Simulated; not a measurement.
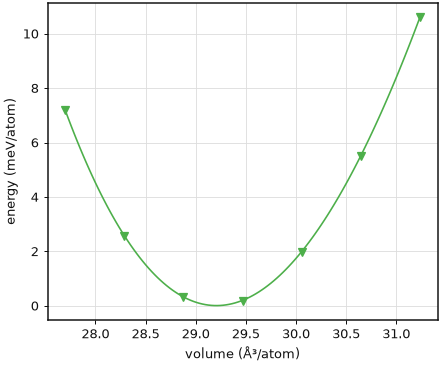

Method: plane-wave DFT, no spin polarisation; energies at scaled volumes of the given cell, shape and fractions fixed, counted from the fit's minimum, third-order Birch-Murnaghan fit. Level: PBE.

- k mesh: 8×8×8
- occupations: Fermi–Dirac
- smearing width: 0.05 eV
- potentials: built-in PAW
- wave cutoff: 420 eV
- density cutoff: 1680 eV

Cell as given: a = 4.368 Å, b = 4.368 Å, c = 4.368 Å, α = 60.00°, β = 60.00°, γ = 60.00°; 2 atoms.

Energy against volume for CaZn, space group Fm-3m (No. 225).

A third-order Birch–Murnaghan fit gives V0 = 29.21 Å³/atom, B0 = 27 GPa and B′ = 4.1. The energy is 7.19 meV/atom at volume 27.70 Å³/atom and 10.60 meV/atom at 31.23 Å³/atom; the lowest computed point is at volume 29.47 Å³/atom (0.19 meV/atom), and no other minimum shows.

Timing: the PBE equation of state behind this (2 atoms in its input) took 4.2 s of wall time on 2 threads of Intel Xeon 6975P-C (Granite Rapids). The host was shared, so the time is rough. The program was a development build.
